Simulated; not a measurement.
## Geometry relaxation, with input and output: ZnSe (part 3 of 3)

The same run, continued: ZnSe (slab, 16 atoms in the cell); DFT PBE+D3(BJ), scalar-relativistic, plane waves, PAW, no spin polarisation; cutoff 420 eV, 2×3×1 k-mesh, Gaussian smearing of 0.05 eV. The structure derives from an entry of the Crystallography Open Database. The input holds or restrains some coordinates. It belongs to a series of runs on one base structure; here: clean slab, lower planes held.

### Trajectory as extended XYZ (Å, eV, eV/Å), 5 frames, from step=1 to step=5
```
16
Lattice="7.9973 0.0000 0.0000 0.0000 5.6549 0.0000 0.0000 0.0000 21.9980" Properties=species:S:1:pos:R:3:forces:R:3 step=1 energy=-70316.23792
Zn    1.9993    2.8275    8.0000    0.0000  -0.8835   1.0155
Zn    5.9980    2.8275    8.0000    0.0000  -0.8835   1.0155
Se    3.9986    1.4137    8.0000    0.0000   0.4003  -0.8727
Se    0.0000    1.4137    8.0000    0.0000   0.4003  -0.8727
Zn    3.9986    0.0000    9.9993    0.0000   0.0947  -0.0339
Zn    0.0000    0.0000    9.9993    0.0000   0.0947  -0.0339
Se    5.9980    4.2412    9.9993    0.0000   0.3884  -0.4156
Se    1.9993    4.2412    9.9993    0.0000   0.3884  -0.4156
Zn    5.9980    2.8275   11.9986    0.0000   0.0947   0.0339
Zn    1.9993    2.8275   11.9986    0.0000   0.0947   0.0339
Se    0.0000    1.4137   11.9986    0.0000   0.3884   0.4157
Se    3.9986    1.4137   11.9986    0.0000   0.3884   0.4157
Zn    0.0000    0.0000   13.9980    0.0000  -0.8834  -1.0155
Zn    3.9986    0.0000   13.9980    0.0000  -0.8834  -1.0155
Se    1.9993    4.2412   13.9980    0.0000   0.4003   0.8727
Se    5.9980    4.2412   13.9980    0.0000   0.4003   0.8727
16
Lattice="7.9973 0.0000 0.0000 0.0000 5.6549 0.0000 0.0000 0.0000 21.9980" Properties=species:S:1:pos:R:3:forces:R:3 step=2 energy=-70316.82379
Zn    1.9993    2.8275    8.0000    0.0000  -0.9294   1.0050
Zn    5.9980    2.8275    8.0000    0.0000  -0.9294   1.0050
Se    3.9986    1.4137    8.0000    0.0000   0.4268  -0.9015
Se    0.0000    1.4137    8.0000    0.0000   0.4268  -0.9015
Zn    3.9986    0.0000    9.9993    0.0000   0.2562   0.0882
Zn    0.0000    0.0000    9.9993    0.0000   0.2562   0.0882
Se    5.9980    4.2412    9.9993    0.0000   0.4256  -0.3005
Se    1.9993    4.2412    9.9993    0.0000   0.4256  -0.3005
Zn    5.9980    2.8734   12.0365    0.0000   0.1038   0.1986
Zn    1.9993    2.8734   12.0365    0.0000   0.1038   0.1986
Se    0.0000    1.4657   12.0060    0.0000  -0.0130   0.2188
Se    3.9986    1.4657   12.0060    0.0000  -0.0130   0.2188
Zn    0.0000   -0.1270   13.8503    0.0000  -0.4471  -0.6602
Zn    3.9986   -0.1270   13.8503    0.0000  -0.4471  -0.6602
Se    1.9993    4.1997   14.1204    0.0000   0.1772   0.3520
Se    5.9980    4.1997   14.1204    0.0000   0.1772   0.3520
16
Lattice="7.9973 0.0000 0.0000 0.0000 5.6549 0.0000 0.0000 0.0000 21.9980" Properties=species:S:1:pos:R:3:forces:R:3 step=3 energy=-70317.08457
Zn    1.9993    2.8275    8.0000    0.0000  -0.9543   1.0032
Zn    5.9980    2.8275    8.0000    0.0000  -0.9543   1.0032
Se    3.9986    1.4137    8.0000    0.0000   0.4405  -0.9204
Se    0.0000    1.4137    8.0000    0.0000   0.4405  -0.9204
Zn    3.9986    0.0000    9.9993    0.0000   0.3244   0.0981
Zn    0.0000    0.0000    9.9993    0.0000   0.3244   0.0981
Se    5.9980    4.2412    9.9993    0.0000   0.3677  -0.1575
Se    1.9993    4.2412    9.9993    0.0000   0.3677  -0.1575
Zn    5.9980    2.8968   12.0836    0.0000   0.0064   0.1550
Zn    1.9993    2.8968   12.0836    0.0000   0.0064   0.1550
Se    0.0000    1.4725   12.0125    0.0000  -0.0269   0.0138
Se    3.9986    1.4725   12.0125    0.0000  -0.0269   0.0138
Zn    0.0000   -0.2440   13.6945    0.0000  -0.1757  -0.2626
Zn    3.9986   -0.2440   13.6945    0.0000  -0.1757  -0.2626
Se    1.9993    4.1803   14.1875    0.0000   0.0181   0.0705
Se    5.9980    4.1803   14.1875    0.0000   0.0181   0.0705
16
Lattice="7.9973 0.0000 0.0000 0.0000 5.6549 0.0000 0.0000 0.0000 21.9980" Properties=species:S:1:pos:R:3:forces:R:3 step=4 energy=-70317.14629
Zn    1.9993    2.8275    8.0000    0.0000  -0.9573   1.0067
Zn    5.9980    2.8275    8.0000    0.0000  -0.9573   1.0067
Se    3.9986    1.4137    8.0000    0.0000   0.4368  -0.9369
Se    0.0000    1.4137    8.0000    0.0000   0.4368  -0.9369
Zn    3.9986    0.0000    9.9993    0.0000   0.2723  -0.0265
Zn    0.0000    0.0000    9.9993    0.0000   0.2723  -0.0265
Se    5.9980    4.2412    9.9993    0.0000   0.2473  -0.0777
Se    1.9993    4.2412    9.9993    0.0000   0.2473  -0.0777
Zn    5.9980    2.8586   12.0950    0.0000  -0.0310  -0.0180
Zn    1.9993    2.8586   12.0950    0.0000  -0.0310  -0.0180
Se    0.0000    1.4375   11.9972    0.0000  -0.0044   0.0385
Se    3.9986    1.4375   11.9972    0.0000  -0.0044   0.0385
Zn    0.0000   -0.3809   13.5533    0.0000  -0.0307   0.0021
Zn    3.9986   -0.3809   13.5533    0.0000  -0.0307   0.0021
Se    1.9993    4.1085   14.1867    0.0000   0.0672   0.0118
Se    5.9980    4.1085   14.1867    0.0000   0.0672   0.0118
16
Lattice="7.9973 0.0000 0.0000 0.0000 5.6549 0.0000 0.0000 0.0000 21.9980" Properties=species:S:1:pos:R:3:forces:R:3 step=5 energy=-70317.14736
Zn    1.9993    2.8275    8.0000    0.0000  -0.9555   1.0076
Zn    5.9980    2.8275    8.0000    0.0000  -0.9555   1.0076
Se    3.9986    1.4137    8.0000    0.0000   0.4356  -0.9320
Se    0.0000    1.4137    8.0000    0.0000   0.4356  -0.9320
Zn    3.9986    0.0000    9.9993    0.0000   0.2808  -0.0123
Zn    0.0000    0.0000    9.9993    0.0000   0.2808  -0.0123
Se    5.9980    4.2412    9.9993    0.0000   0.2374  -0.0595
Se    1.9993    4.2412    9.9993    0.0000   0.2374  -0.0595
Zn    5.9980    2.8557   12.0989    0.0000  -0.0124  -0.0041
Zn    1.9993    2.8557   12.0989    0.0000  -0.0124  -0.0041
Se    0.0000    1.4344   12.0050    0.0000   0.0208  -0.0045
Se    3.9986    1.4344   12.0050    0.0000   0.0208  -0.0045
Zn    0.0000   -0.3843   13.5558    0.0000  -0.0070   0.0035
Zn    3.9986   -0.3843   13.5558    0.0000  -0.0070   0.0035
Se    1.9993    4.1176   14.1912    0.0000   0.0001   0.0013
Se    5.9980    4.1176   14.1912    0.0000   0.0001   0.0013
```

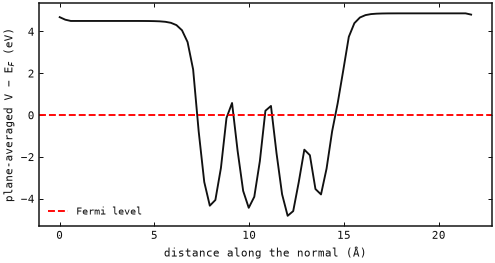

*Plane average of the electrostatic potential energy of an electron across the cell, from the Fermi level.*

The vacuum level lies 4.87 eV above the Fermi level on the upper side and 4.50 eV on the lower.

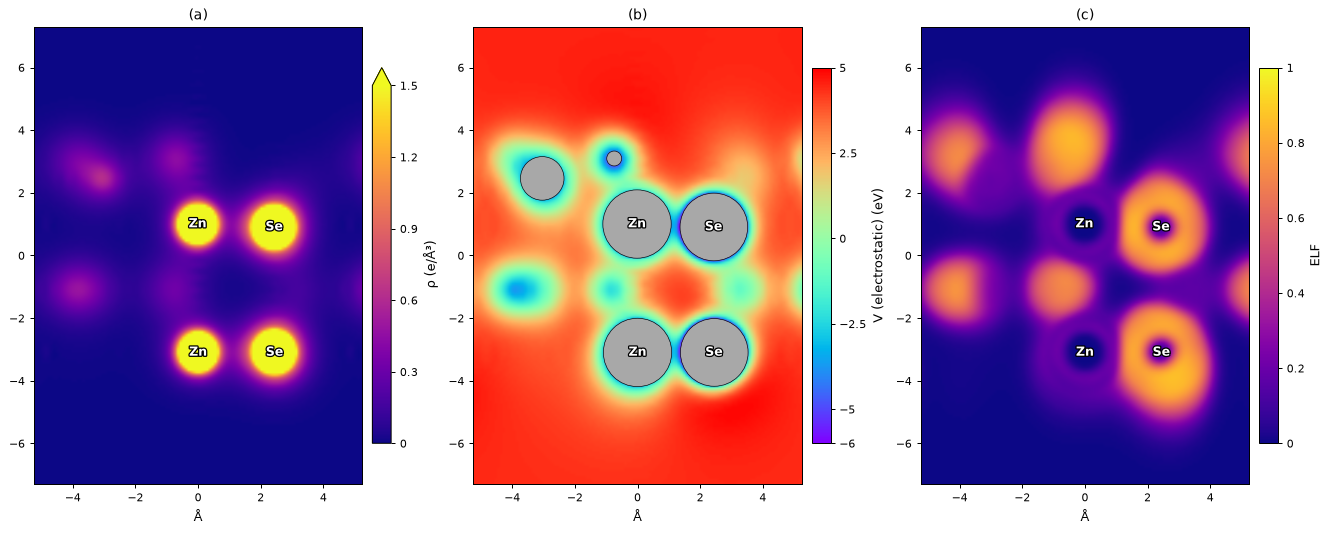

*(a) valence electron density; (b) electrostatic potential energy of an electron; (c) electron localisation function on the (110) plane of the calculation cell, a cut from vacuum to vacuum. Grey discs, where drawn, cover atomic cores.*

Atoms in the plane: Zn and Se. Zn–Se (2.45 Å): ρ is about 0.47 e/Å³ halfway; the ELF is about 0.60 at the midpoint. The density dies away to nearly zero in the vacuum. The plotted fields are those of the smooth pseudo-waves, so they aren't physical inside the PAW spheres.

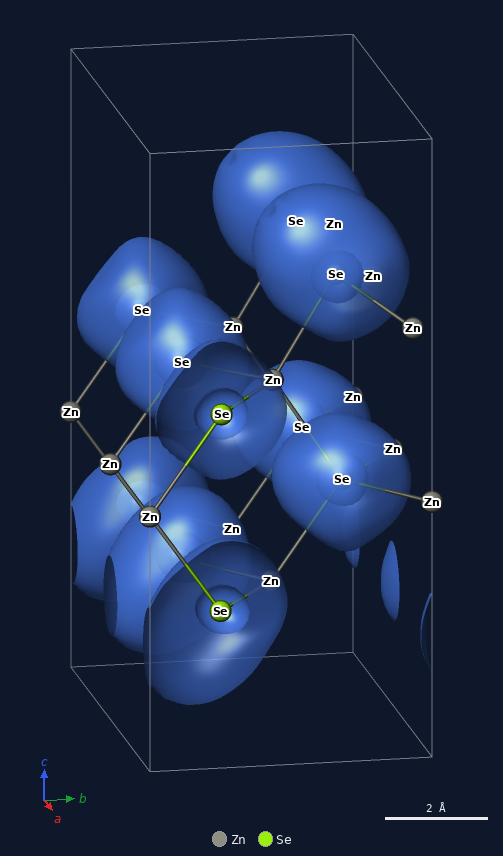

*Isosurface of the ELF at 0.6 (blue), seen slightly off an axis. Core shells and regions of very low density are left out. Sticks mark near contacts.*

Profiles from the grid: Zn–Se (2.39 Å): the ELF is about 0.60 at the midpoint. Zn–Se (2.44 Å): the ELF is about 0.60 at the midpoint.

The run was set up as follows.

### Input file
```yaml
crystal:
  lattice:
    - [7.9972835124, 0.0, 0.0]
    - [0.0, 5.6549334027, 0.0]
    - [0.0, 0.0, 21.9979626343]
  atoms:
    - { symbol: Zn, position: [0.25, 0.5, 0.3636700422] }
    - { symbol: Zn, position: [0.75, 0.5, 0.3636700422] }
    - { symbol: Se, position: [0.5, 0.25, 0.3636700422] }
    - { symbol: Se, position: [0.0, 0.25, 0.3636700422] }
    - { symbol: Zn, position: [0.5, 0.0, 0.4545566807] }
    - { symbol: Zn, position: [0.0, 0.0, 0.4545566807] }
    - { symbol: Se, position: [0.75, 0.75, 0.4545566807] }
    - { symbol: Se, position: [0.25, 0.75, 0.4545566807] }
    - { symbol: Zn, position: [0.75, 0.5, 0.5454433193] }
    - { symbol: Zn, position: [0.25, 0.5, 0.5454433193] }
    - { symbol: Se, position: [0.0, 0.25, 0.5454433193] }
    - { symbol: Se, position: [0.5, 0.25, 0.5454433193] }
    - { symbol: Zn, position: [0.0, 0.0, 0.6363299578] }
    - { symbol: Zn, position: [0.5, 0.0, 0.6363299578] }
    - { symbol: Se, position: [0.25, 0.75, 0.6363299578] }
    - { symbol: Se, position: [0.75, 0.75, 0.6363299578] }
basis:
  ecutwfc: 420
kpoints:
  mp_grid: { grid: [2, 3, 1] }
hamiltonian:
  xc: pbe
  dispersion: d3bj
scf:
  occupations: { method: gaussian, width: 0.05 }
output:
  forces: true
  eigenvalues: true
  write_density: true
  write_potential: true
  elf: true
  volumetric_format: npy
relax:
  adjacent_minimum: "off"
  f_tol: 0.03
  max_steps: 70
  constraints: [{ sites: [0, 1, 2, 3, 4, 5, 6, 7] }]
efield:
  axis: 3
  dipole_correction: true
  ramp_width: 0.04
```

Launch command:
```bash
dft run input.yaml --threads 4 --pin off --max-ram 10240MiB --backend cpu --events-out ev --progress --plain --runs-dir out
```

### Key numbers

- outcome: converged under the restraints of the input
- electrons treated: 224
- free energy: −70317.1474 eV
- vacuum level above the Fermi level, top face: 4.87 eV
- vacuum level above the Fermi level, bottom face: 4.50 eV
- Fermi energy: −0.246 eV
- gap on the k-point mesh: 1.40 eV
- final volume: 994.84 Å³
- vacuum level above the Fermi level (upper face): 4.87 eV
- largest force (length of the vector) at the end, held atoms and coordinates included: 1.389 eV/Å
- hardware: 4 threads of Arm Neoverse N1, 24 GiB of memory available, shared host
- wall time: 3.2 min (CPU time 9.8 min)
- peak memory: 2.2 GiB

### Notes

Warnings of the run: the exchange-correlation potential is rough where the density is thin.
